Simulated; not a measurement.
System: Pb on Ga in GaP.

Starting cell:
```
CELL_PARAMETERS angstrom
0.00000 2.75260 2.75260
2.75260 0.00000 2.75260
2.75260 2.75260 0.00000
ATOMIC_POSITIONS crystal
Ga 0.00000 0.00000 0.00000
P 0.25000 0.25000 0.25000
```

Calculation: plane-wave DFT with PAW datasets, no spin-orbit coupling: charge states of a defect in a supercell, each relaxed, energies with the Fermi level at the host's valence band top, point-charge and alignment terms added, levels over that top; states with a carrier in a band of the host get no energy and no level, and a charge is named only where none of them lies lower; host gap over the whole zone. Level: PBE.

host atoms in supercell 32; wave cutoff 420 eV; k mesh 2×2×2; k shift (0.5, 0.5, 0.5) (mesh steps); xc grid 2; gaussian smearing 0.02 eV; start displacement 0 Å; electrons started on no chosen atoms; host gap 1.583 eV.

Describe the result: the formation energy of each charge state against the Fermi level.

The stable charge changes at 1.01 eV (+1/0) above the valence band top. Of the charges run, the lowest is +1 at the valence band top, +1 at mid-gap and 0 at the conduction band bottom, 1.58 eV higher. With the Fermi level at mid-gap the formation energy is 2.3 eV against the elements' standard states.

```tsv
charge	formation energy with the Fermi level at the valence band top (eV)
+1	1.47
0	2.48
```

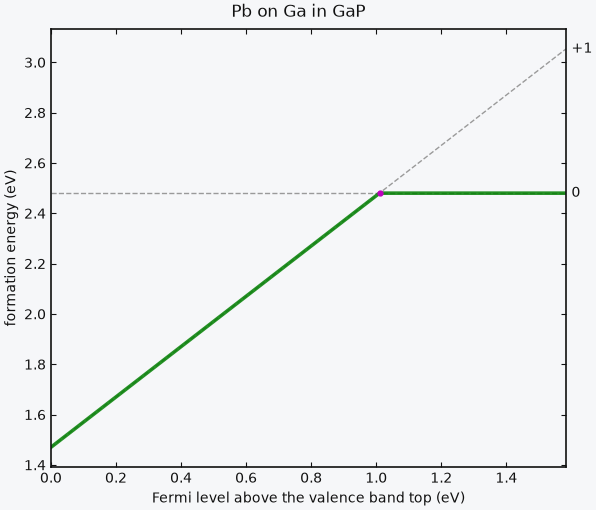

The thick line follows the lowest charge state; the axis spans the host's computed gap.

Note: fractional moment from partly filled bands; no random start, atoms held to the supercell's symmetry; potential alignment in doubt; small supercell.

Wall-clock times with 32 atoms in the input: PBE single point, 4.3 s; PBE relaxation (2 runs), 24 to 62 s each. They ran on 8 threads of Arm Neoverse V2. Launch command: `dft run input.yaml --threads 8 --pin off --max-ram 16384MiB --backend cpu --events-out ev --progress --plain --runs-dir out`. Each time covers all that its run computed. The machines were shared, and the program was a development build.
